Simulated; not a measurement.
The calculation's input:

```
crystal:
  lattice:
    - [3.3202500353, 0.0, 0.0]
    - [0.0, 3.3202500353, 0.0]
    - [1.6601250177, -1.6601250177, 5.6451939525]
  atoms:
    - { symbol: Nb, position: [0.2498125513, 0.7501874487, 0.5003748974] }
    - { symbol: Nb, position: [0.4998125513, 1.0001874487, 1.0003748974] }
    - { symbol: P, position: [0.6675588737, 0.3324411263, 0.6648822526] }
    - { symbol: P, position: [0.9175588737, 0.5824411263, 0.1648822526] }
basis:
  ecutwfc: 420
kpoints:
  mp_grid: { grid: [10, 10, 6] }
hamiltonian:
  xc: pbesol
scf:
  occupations: { method: gaussian, width: 0.1 }
output:
  forces: true
  stress: true
  eigenvalues: true
  write_density: true
  write_potential: true
  elf: true
  volumetric_format: npy
```

Launched as:

```sh
dft run input.yaml --threads 1 --pin off --max-ram 2560MiB --backend cpu --events-out ev --progress --plain --runs-dir out
```

Below, planes, directions and counts refer to the conventional cell (a = 3.32 Å, b = 3.32 Å, c = 11.29 Å, α = 90.00°, β = 90.00°, γ = 90.00°).

Space group I4₁md; a cell that goes back to a database of computed crystals (as listed there, or changed since), not necessarily the ambient phase.

All numbers below come from DFT PBEsol, scalar-relativistic, plane waves, PAW.

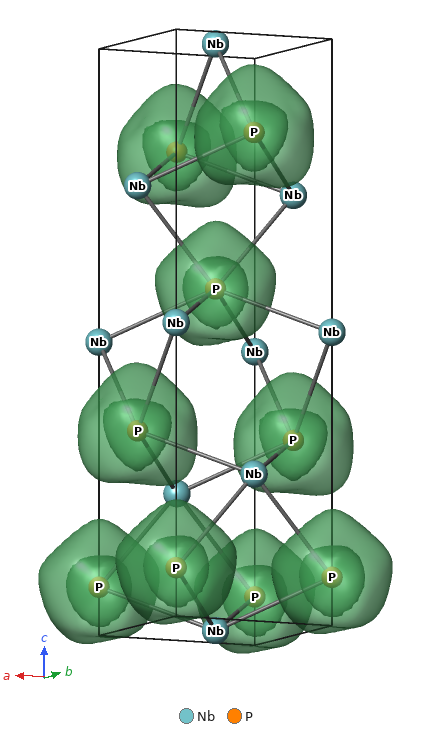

NbP. Isosurface of the electron localisation function at 0.65 (green), seen at an oblique angle. Only the valence region is drawn (cores and ρ < 0.01 e/Å³ removed). Sticks mark near contacts.

Core electrons are frozen (PAW), and the valence fields are smoothed inside the atomic spheres.

Describe the localisation domains.

The ELF exceeds this value in four regions wrapped around P (the valence shell of each), counted in one cell of 8 atoms. Any copies at cell faces, edges or corners count once. Along the contacts the grid gives the following. Nb–P (2.52 Å): the ELF peaks at about 0.80 in the valence shell of P, 0.8 Å from its nucleus, and is about 0.35 at the midpoint.

Does the calculation make it a metal, or give it a gap?

It is metallic or semimetallic at this level of theory: no gap opens.

Run time: a run of the PBEsol single point behind this (4 atoms in its input) took 25 s (wall time) on one thread of AMD EPYC 7R43 (Zen 3), with a peak memory of 0.54 GiB. The host was shared with other jobs. The program was a development build.
